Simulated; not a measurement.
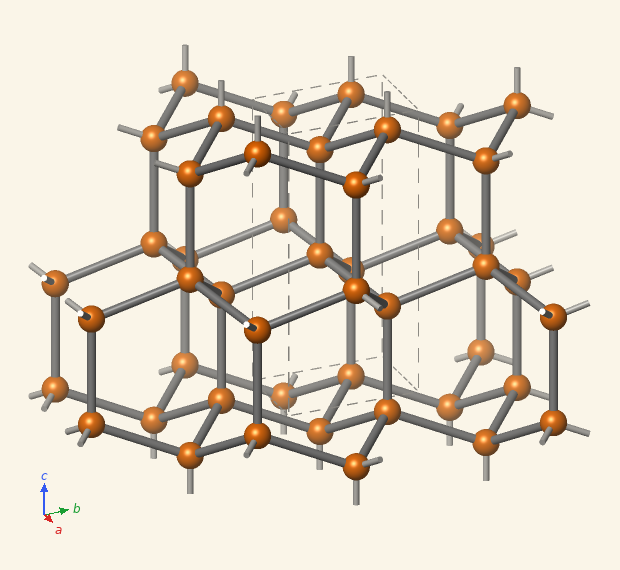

A cut-out of a periodic net derived from a crystal structure. Nodes are coloured by topological kind. Short stubs are edges that leave the cut-out.

**Describe the net.**

A uninodal 4-connected, three-periodic net. It is the lon net, known from lonsdaleite, wurtzite and tridymite.

**Give point symbol and coordination sequence.**

6^6, sequence 4, 12, 25, 44, 67, 96.

Where the net comes from. System GaAs (space group P6_3mc, No. 186); source of the atomic positions: the geometry relaxed at a target pressure of 1 GPa with DFT PBE, scalar-relativistic, plane waves, PAW. Bonds are taken as As–Ga below 2.8 Å. The graph is simplified in the usual way: terminal and isolated atoms are pruned, two-connected atoms become edges. Ga and As are 4-connected nodes.

Run time: the run behind this (4 atoms in its input) took 66 s of wall time on one thread of Arm Neoverse V1, with a peak memory of 0.46 GiB. The host was shared, so the time is rough. The program was a development build.
